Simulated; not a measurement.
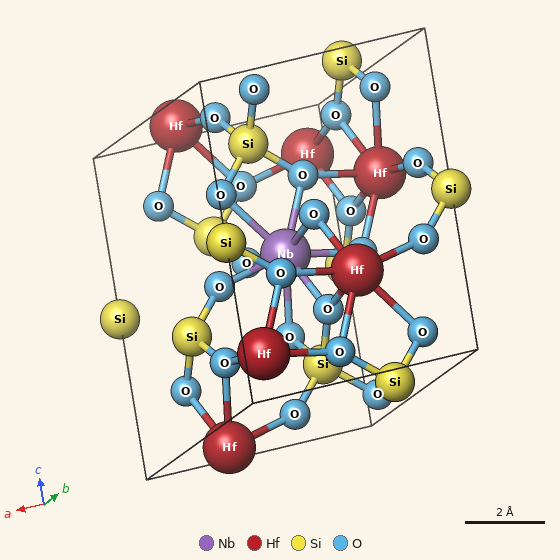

Crystal structure, ball-and-stick style, seen from a general direction. One supercell is framed, with atoms on its boundary repeated. The host is HfSiO4, in a cell of 36 sites, and the cell is neutral.

**Name the defect and give its surroundings.**

Niobium on a hafnium site (a substitutional impurity). It is bonded to eight O at about 2.1 to 2.2 Å. Not all metal-metal contacts are counted.

Results below were computed with DFT PBE, scalar-relativistic, plane waves, PAW; the settings were a basis cut at 420 eV, Brillouin-zone sampling on a 2×2×2 mesh, Gaussian smearing of 0.02 eV, collinear spins.

**Is the defect spin-polarised?**

Yes, 1.0 μB in the cell.

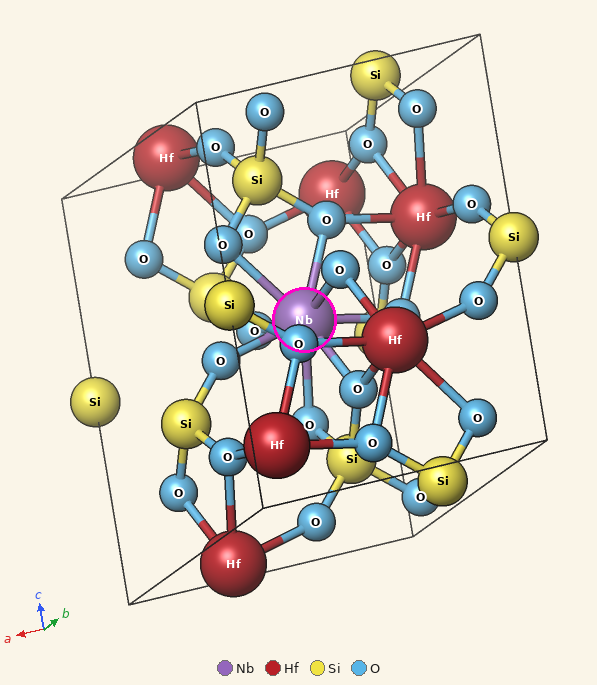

The same cell with a ring at the defect's site.

The atoms were relaxed in the host's cell with DFT PBE, scalar-relativistic, plane waves, PAW.

Timing: the PBE relaxation behind this (36 atoms in its input) took 38 s of wall time on 8 threads of Arm Neoverse V2, with a peak memory of 2.5 GiB. The machine was shared, so the time is rough. The program was a development build.
